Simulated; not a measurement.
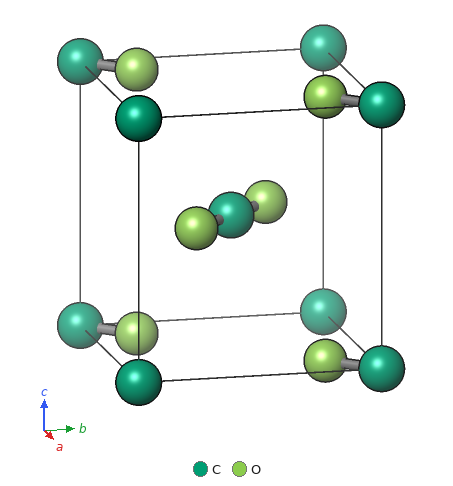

A ball-and-stick rendering, viewed slightly off an axis. One conventional unit cell is framed, with atoms on its boundary repeated.

Cell parameters: a = 4.427 Å, b = 4.427 Å, c = 4.809 Å, α = 90.00°, β = 90.00°, γ = 90.00°.

### What is the chemical formula?

CO$_{2}$. The cell holds 2 C, 4 O, counting shared atoms by their share.

### What is the Hermann-Mauguin symbol of the space group?

P4_2/mnm (No. 136), with C on 2a and O on 4f.

### How is C coordinated?

Each C has two O in a linear arrangement at about 1.2 Å.

### What are the neighbours of O?

One C at about 1.2 Å.

### In how many dimensions do the bonds extend?

The bonds build separate CO2 groups.

It derives from a structure listed in the Materials Project. Earlier steps of the study may have refined or changed the cell and positions. The program was used for an electronic-structure calculation on it.

Timing: the PBE+D3(BJ) single point behind this (12 atoms in its input) took 12 s of wall time on 2 threads of Arm Neoverse V2, with a peak memory of 0.58 GiB. The host was shared, and the program was a development build.
